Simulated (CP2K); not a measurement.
## Energy of TaRu along an even scaling of the cell

System: TaRu (2 atoms in the cell).
Method: Kohn-Sham DFT of a periodic cell, PBEsol, GTH-PBE with UZH-TZVP basis, no spin polarisation (CP2K 2026.2).

The 6 runs differ only in the geometry, by an even scaling of the cell at fixed fractional positions. The structure derives from an entry of the Crystallography Open Database.

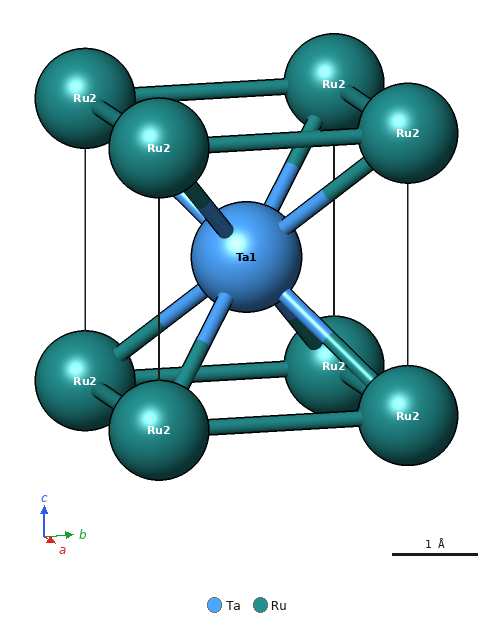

Figure 1. The structure of run 4 (ball-and-stick view of the cell of the calculation, seen slightly off an axis; atoms are numbered from 1 in the order of the input). An atom can appear more than once, as a periodic image.

## Input of run 4
```
&GLOBAL
  PROJECT taru_eos
  RUN_TYPE ENERGY_FORCE
  PRINT_LEVEL LOW
&END GLOBAL
&FORCE_EVAL
  METHOD QS
  STRESS_TENSOR ANALYTICAL
  &DFT
    BASIS_SET_FILE_NAME BASIS_MOLOPT_UZH
    POTENTIAL_FILE_NAME POTENTIAL_UZH
    WFN_RESTART_FILE_NAME previous-RESTART.kp
    &MGRID
      CUTOFF 450
      REL_CUTOFF 60
      NGRIDS 5
    &END MGRID
    &QS
      METHOD GPW
      EPS_DEFAULT 1.0E-10
    &END QS
    &KPOINTS
      SCHEME MONKHORST-PACK 9 9 8
      GAMMA_CENTERED T
      SYMMETRY T
      SYMMETRY_BACKEND SPGLIB
    &END KPOINTS
    &SCF
      SCF_GUESS RESTART
      EPS_SCF 1.0E-6
      MAX_SCF 100
      ADDED_MOS 16
      CHOLESKY OFF
      EPS_EIGVAL 1.0E-7
      &DIAGONALIZATION ON
        ALGORITHM STANDARD
      &END DIAGONALIZATION
      &MIXING ON
        METHOD BROYDEN_MIXING
        ALPHA 0.4
        BETA 1.5
        NBUFFER 8
      &END MIXING
      &SMEAR ON
        METHOD FERMI_DIRAC
        ELECTRONIC_TEMPERATURE [K] 580.226
      &END SMEAR
    &END SCF
    &XC
      &XC_FUNCTIONAL
        &GGA_X_PBE_SOL
        &END GGA_X_PBE_SOL
        &GGA_C_PBE_SOL
        &END GGA_C_PBE_SOL
      &END XC_FUNCTIONAL
    &END XC
    &PRINT
      &KPOINTS ON
      &END KPOINTS
      &MULLIKEN ON
      &END MULLIKEN
      &MO ON
        ENERGIES T
        OCCUPATION_NUMBERS T
        &EACH
          QS_SCF 0
        &END EACH
        ADD_LAST NUMERIC
      &END MO
    &END PRINT
  &END DFT
  &SUBSYS
    &CELL
      A 3.0732191323 0.0000000000 0.0000000000
      B 0.0000000000 3.0732191323 0.0000000000
      C 0.0000000000 0.0000000000 3.4114443627
      PERIODIC XYZ
    &END CELL
    &COORD
      SCALED
      Ta  0.5000000000 0.5000000000 0.5000000000
      Ru  0.0000000000 0.0000000000 0.0000000000
    &END COORD
    &KIND Ta
      BASIS_SET TZVP-MOLOPT-PBE-GTH-q13
      POTENTIAL GTH-PBE-q13
    &END KIND
    &KIND Ru
      BASIS_SET TZVP-MOLOPT-PBE-GTH-q16
      POTENTIAL GTH-PBE-q16
    &END KIND
    &PRINT
      &ATOMIC_COORDINATES ON
      &END ATOMIC_COORDINATES
      &CELL ON
      &END CELL
      &SYMMETRY ON
      &END SYMMETRY
    &END PRINT
  &END SUBSYS
  &PRINT
    &FORCES ON
    &END FORCES
    &STRESS_TENSOR ON
    &END STRESS_TENSOR
  &END PRINT
&END FORCE_EVAL
```

Command:
```bash
OMP_NUM_THREADS=1 cp2k.psmp -i taru_eos.inp -o taru_eos.out
```

Run 2 differs from it as follows:
```diff
-      A 3.0732191323 0.0000000000 0.0000000000
-      B 0.0000000000 3.0732191323 0.0000000000
-      C 0.0000000000 0.0000000000 3.4114443627
+      A 3.0117381852 0.0000000000 0.0000000000
+      B 0.0000000000 3.0117381852 0.0000000000
+      C 0.0000000000 0.0000000000 3.3431970880
```

## Results, with one run withheld

| run | volume per atom (Å³) | free energy per atom, from the lowest run given (meV) | pressure (GPa) |
| --- | --- | --- | --- |
| 1 | 14.846 | 28.17 | 13.68 |
| 2 | 15.162 | ? | ? |
| 3 | 15.478 | 0.00 | 1.06 |
| 4 | 16.110 | 16.67 | −9.15 |
| 5 | 16.426 | 39.06 | −13.49 |
| 6 | 16.742 | 69.57 | −17.39 |

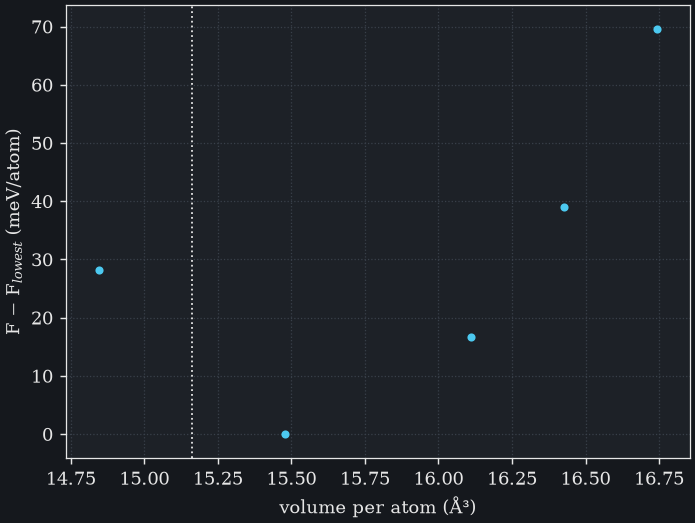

Figure 2. Free energy per atom of the runs given; the dotted line marks run 2.

What should run 2 give?

A cubic polynomial in V^(−2/3) (the Birch–Murnaghan form), fitted to the 5 runs given, misses them by under 0.01 meV per atom. With x = V^(−2/3) − 0.15818 Å⁻², it reads F = 6.5567 − 5571.8 x + 1.1474e+06 x² + 9.093e+05 x³ (meV per atom). At run 2 it gives 7.86 meV per atom, and the run itself gives 7.87. The slope of the fit gives a pressure −dF/dV of 7.03 GPa there, and the run prints 7.03 GPa. The fit has its minimum at 15.537 Å³ per atom, where V d²F/dV² gives 273 GPa. Cell shape and fractional positions are held, so this is the stiffness under even scaling; the relaxed bulk modulus wasn't computed.

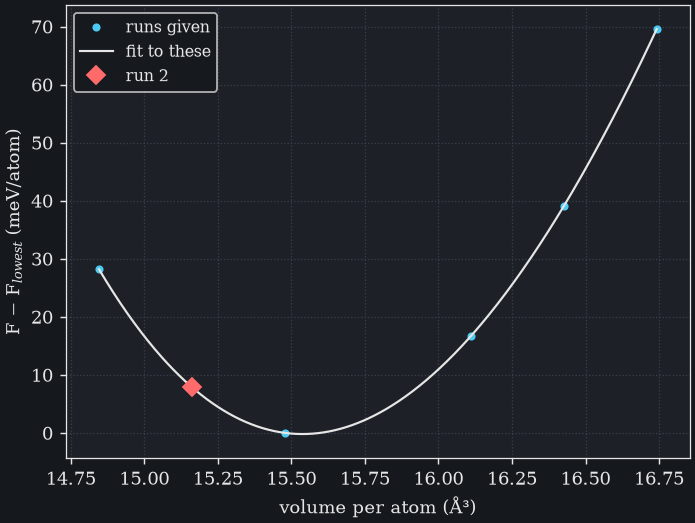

Figure 3. The fit and the withheld run.

## Some lines of the output (run 2)
```
[...]
 CELL| Volume [angstrom^3]:                                            30.324693
 CELL_REF| Volume [angstrom^3]:                                        30.324693
                        Smear method:                                FERMI_DIRAC
  Step     Update method      Time    Convergence         Total energy    Change
  Fermi energy:                                                 0.62390170543948
  Total energy:                                              -152.23102759224261
  Total energy (extrapolated to T->0):                       -152.23065619200281
 MO| E(Fermi):            0.623902 a.u.         16.977229 eV
```

Notes: Spin–orbit coupling is left out, which matters for Ta.

Cost: 6 timed runs behind this (PBEsol single point; inputs of 2 atoms) took 87 s to 2.1 min of wall time each (median 1.7 min), on one thread of Arm Neoverse V2. The hosts were shared with other jobs, which can slow a run.
